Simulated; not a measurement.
The structure in question:

```yaml
crystal:
  lattice:
    - [5.95355, 0.00000, 0.00000]
    - [0.00000, 3.91447, 0.00000]
    - [-0.69356, 0.00000, 10.57135]
  atoms:
    - { symbol: Hf, position: [0.26899, 0.75000, 0.16101] }
    - { symbol: Hf, position: [0.73101, 0.25000, 0.83899] }
    - { symbol: Te, position: [0.46966, 0.75000, 0.68131] }
    - { symbol: Te, position: [0.53034, 0.25000, 0.31869] }
    - { symbol: Te, position: [0.75604, 0.75000, 0.04948] }
    - { symbol: Te, position: [0.24396, 0.25000, 0.95052] }
    - { symbol: Te, position: [0.95485, 0.75000, 0.68059] }
    - { symbol: Te, position: [0.04515, 0.25000, 0.31941] }
```

Interpret the file: composition, symmetry and coordination.

The stoichiometry is HfTe3. The atoms follow space group P2_1/m (No. 11); the Bravais lattice is primitive monoclinic. The cell comprises 2 formula units: 2 Hf, 6 Te. Hf is linked to eight Te at 2.95 to 3.20 Å. Te takes three kinds of site: 2e with two Hf and two Te (2.95 Å to Hf, 2.89 to 3.06 Å to Te); 2e with four Hf at 2.96 to 3.20 Å; 2e with two Hf and two Te (2.95 Å to Hf, 2.89 to 3.06 Å to Te). The bonds build HfTe3 layers parallel to (001).

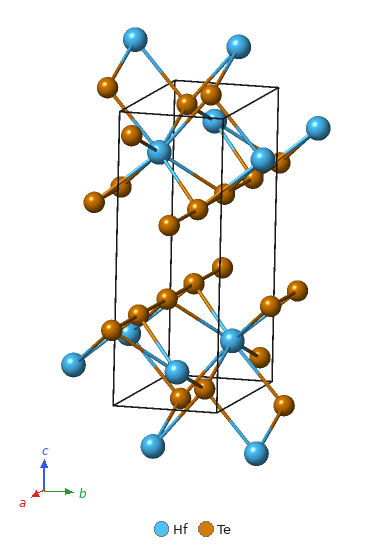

View slightly off an axis, drawn as a ball-and-stick model. Thin lines show the conventional unit cell, with boundary atoms drawn in all their periodic places. Outside the box, the atoms bonded to those within are drawn. Colours: hafnium blue, tellurium orange.

The cell started as a structure listed in the Materials Project. What is shown is the relaxed result from the program, DFT PBE, scalar-relativistic, plane waves, PAW.

Cost: the PBE cell relaxation behind this (8 atoms in its input) needed 69 s (wall time) on 4 threads (processor not recorded). Launch command: `dft run input.yaml --threads 4 --pin off --max-ram 8192MiB --backend cpu --events-out ev --progress --plain --runs-dir out`. The program was a development build.
